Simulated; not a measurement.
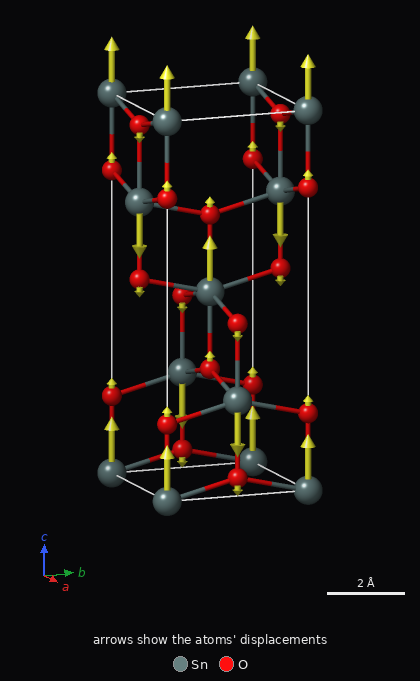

One vibrational mode of solid SnO₂ at the zone centre. The yellow arrows are the displacements of the atoms (eigenvector over the root of the mass), of arbitrary overall length and sign. The picture is a ball-and-stick view of the conventional cell (2 times the calculation's cell), seen slightly off an axis. Lengths and directions refer to the drawn axes.

Computed with an electronic-structure code, DFT LDA, scalar-relativistic, plane waves, PAW.

Input
```yaml
crystal:
  lattice:
    - [-1.986113037, 1.986113037, 5.0901677924]
    - [1.986113037, -1.986113037, 5.0901677924]
    - [1.986113037, 1.986113037, -5.0901677924]
  atoms:
    - { symbol: Sn, position: [0.75, 0.25, 0.5] }
    - { symbol: Sn, position: [0.0, 0.0, 0.0] }
    - { symbol: O, position: [0.7969975834, 0.7969975834, 0.0] }
    - { symbol: O, position: [0.9530024166, 0.4530024166, 0.5] }
    - { symbol: O, position: [0.2030024166, 0.2030024166, 0.0] }
    - { symbol: O, position: [0.5469975834, 0.0469975834, 0.5] }
basis:
  ecutwfc: 420
kpoints:
  mp_grid: { grid: [10, 10, 10] }
hamiltonian:
  xc: lda
scf:
  occupations: { method: gaussian, width: 0.05 }
output:
  eigenvalues: true
phonons:
  method: fd
  supercell: [1, 1, 1]
  amplitude: 0.02
  eigenvectors: true
  dielectric: false
```

Run as
```bash
dft run input.yaml --threads 2 --pin off --max-ram 5120MiB --backend cpu --events-out ev --progress --plain --runs-dir out
```

Frequencies are those without the non-analytic (LO–TO) term.

> Describe the mode and give its frequency.

This is the B₁g mode at 284 cm⁻¹, optical level 4 of 10, counted from below, Raman-active by symmetry. All motion is along c; atoms of one kind move against one another, with no net shift of any sublattice; the kinetic energy is shared as Sn 99 %, O 1 %.

Time and hardware: a run of the LDA phonon calculation behind this took 2.7 min on 2 threads of Intel Xeon Platinum 8375C (Ice Lake), with a peak memory of 0.88 GiB. The host was shared with other jobs. The program was a development build.
